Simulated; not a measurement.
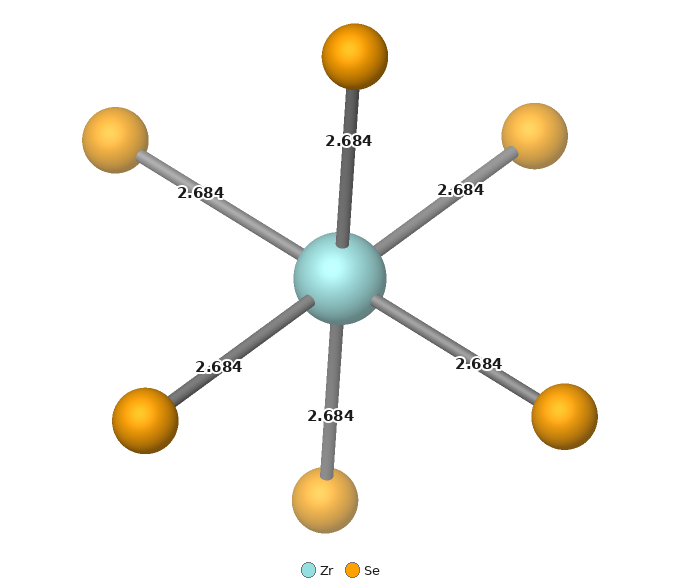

The surroundings of site Zr1 (at 0.000, 0.000, 0.000) in ZrSe2 in space group P-3m1, with bond lengths in Å.

The cell is taken from a calculation's input that goes back to an entry of the Crystallography Open Database (an earlier step may have relaxed or displaced it).

```
Zr Se
1.0
     3.79800    0.00000    0.00000
    -1.89900    3.28916    0.00000
     0.00000    0.00000    6.19200
Zr Se
1 2
Direct
  0.00000 0.00000 0.00000
  0.33333 0.66667 0.25000
  0.66667 0.33333 0.75000
```

Bond valence s = exp((R0 − d)/b), R0 fitted to published crystal structures with b = 0.37 Å; R0 in Å: Zr4+–Se 2.553.

> Calculate the bond-valence sum of Zr1 from the bonds drawn.

6 × 0.702 = 4.21 v.u., against a formal valence of 4: overbonded (bonds short for this ion) by 0.21.

> And over the whole structure?

```
site              x, y, z  formal valence  bond-valence sum  difference
 Zr1  0.000, 0.000, 0.000              +4              4.23        0.23
 Se1  0.333, 0.667, 0.250              −2              2.12        0.12
```

These sums include all anions within 5 Å. The global instability index (root mean square of the differences over all atoms) is 0.16 v.u.: moderate strain, common in real structures. The cell was not relaxed for this table, and a volume that is off by a few per cent shifts all sums together.

Timing: the PBEsol single point behind this (18 atoms in its input) took 8.1 s (wall time) on 4 threads of Arm Neoverse V2. Launch command: `dft run input.yaml --threads 4 --pin off --max-ram 5120MiB --backend cpu --events-out ev --progress --plain --runs-dir out`. The host was shared with other jobs. The program was a development build.
